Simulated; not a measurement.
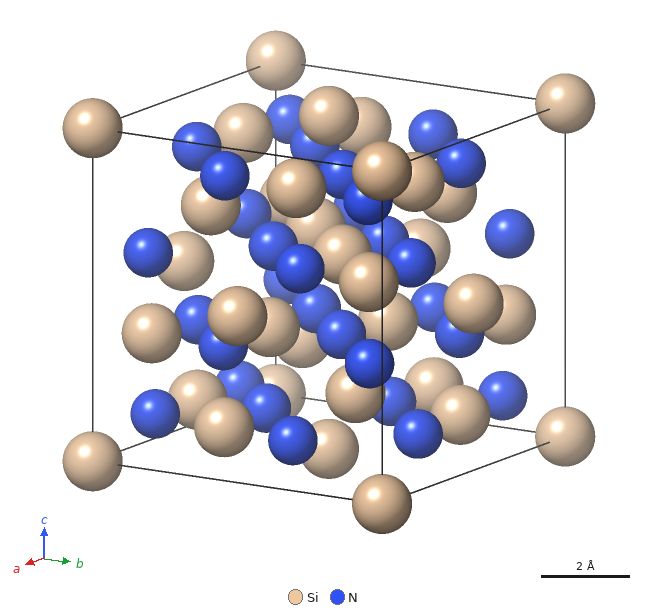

A spheres-only rendering, viewed from a general direction. The frame is the conventional unit cell; atoms at its boundary are shown with their periodic copies. Cell: a = 7.787 Å, b = 7.787 Å, c = 7.787 Å, α = 90.00°, β = 90.00°, γ = 90.00°.

The structure is one of Si3N4. Its lattice is face-centred cubic, its space group Fd-3m (No. 227). In the cell are 24 Si, 32 N, which makes 8 formula units. Each N atom is coordinated by four Si at about 1.8 to 1.9 Å. Si takes two kinds of site: 16d with six N in an octahedral arrangement at about 1.9 Å; 8a with four N in a tetrahedral arrangement at about 1.8 Å.

The cell started as a structure listed in the Materials Project. Earlier steps of the study may have refined or changed the cell and positions. The program was used for an electronic-structure calculation on it.

At this level of theory the cell isn't at rest (stretched, at -5 GPa), so its distances can differ from those at equilibrium, the more so the softer the solid.

Run time: a run of the PBEsol single point behind this (14 atoms in its input) took 2.1 s (wall time) on 4 threads of Arm Neoverse N1, with a peak memory of 0.44 GiB. The host was shared, and the program was a development build.
